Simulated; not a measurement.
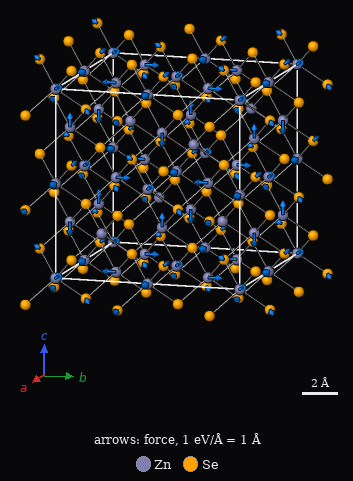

Starting geometry of a defect cell of composition Zn$_{7}$Se$_{8}$ (cell charge −2) with the computed forces as blue arrows. Style: ball-and-stick. Shown: the conventional cell (4 times the calculation's cell), slightly off an axis. Lengths and directions refer to the drawn axes.

Case: Zn on a Zn site beside a Zn vacancy, charge -2, atoms relaxed.

Method: DFT PBEsol, scalar-relativistic, plane waves, PAW.

Input
```yaml
crystal:
  lattice:
    - [0.0, 5.6332473971, -5.6332473971]
    - [5.6332473971, 5.6332473971, 0.0]
    - [5.6332473971, 0.0, -5.6332473971]
  atoms:
    - { symbol: Zn, position: [0.5, 0.5, 0.0] }
    - { symbol: Zn, position: [1.0, 0.5, 0.0] }
    - { symbol: Zn, position: [1.0, 0.0, 0.0] }
    - { symbol: Zn, position: [0.5, 0.5, 0.5] }
    - { symbol: Zn, position: [0.5, 0.0, 0.5] }
    - { symbol: Zn, position: [1.0, 0.5, 0.5] }
    - { symbol: Zn, position: [1.0, 0.0, 0.5] }
    - { symbol: Se, position: [0.375, 0.375, 0.375] }
    - { symbol: Se, position: [0.375, 0.875, 0.375] }
    - { symbol: Se, position: [0.875, 0.375, 0.375] }
    - { symbol: Se, position: [0.875, 0.875, 0.375] }
    - { symbol: Se, position: [0.375, 0.375, 0.875] }
    - { symbol: Se, position: [0.375, 0.875, 0.875] }
    - { symbol: Se, position: [0.875, 0.375, 0.875] }
    - { symbol: Se, position: [0.875, 0.875, 0.875] }
total_charge: -2
basis:
  ecutwfc: 420
  xc_grid: 2
kpoints:
  mp_grid: { grid: [2, 2, 2], shift: [0.0, 0.0, 0.0] }
hamiltonian:
  xc: pbesol
scf:
  occupations: { method: gaussian, width: 0.02 }
output:
  forces: true
  stress: false
  eigenvalues: true
  write_density: true
  write_potential: true
  elf: true
  volumetric_format: npy
relax:
  adjacent_minimum: "off"
  f_tol: 0.02
  max_steps: 60
```

Launched with:
```bash
dft run input.yaml --threads 4 --pin off --max-ram 10240MiB --backend cpu --events-out ev --progress --plain --runs-dir out
```

What follows when this structure is relaxed?

It isn't relaxed: the largest force vector, on Zn atoms, is 0.96 eV/Å. The atoms end up moving mostly along the starting forces (cosine between the two patterns 0.98). The energy falls by 0.599 eV per cell of the calculation in 3 geometry steps. The largest force component goes from 0.96 to 0.0011 eV/Å. The largest moves, 0.15 Å, are those of Zn1, Zn2, Zn3, Zn4, Zn5 and Zn7. Zn5 goes along −b. By element the largest moves are Zn 0.15 Å, Se 0.14 Å. The cell doesn't change. Near-neighbour distances that change, for instance: Zn1–Se14 2.439 → 2.525 Å, Zn1–Se12 2.439 → 2.411 Å, Zn6–Se10 2.439 → 2.459 Å. Bond angles that change, for instance: Se13–Zn3–Se15 109.5° → 121.7°, Zn2–Se15–Zn3 109.5° → 102.7°, Se11–Zn3–Se14 109.5° → 103.0°. Cost: 11 s on 4 threads of Arm Neoverse V2, with other jobs on the host, peak memory 0.95 GiB.

Limits of the set-up: the periodic images lie only 8.0 Å apart, so the values are limited by the cell's size; the cell is charged, on a uniform background, and energies carry no finite-size correction.
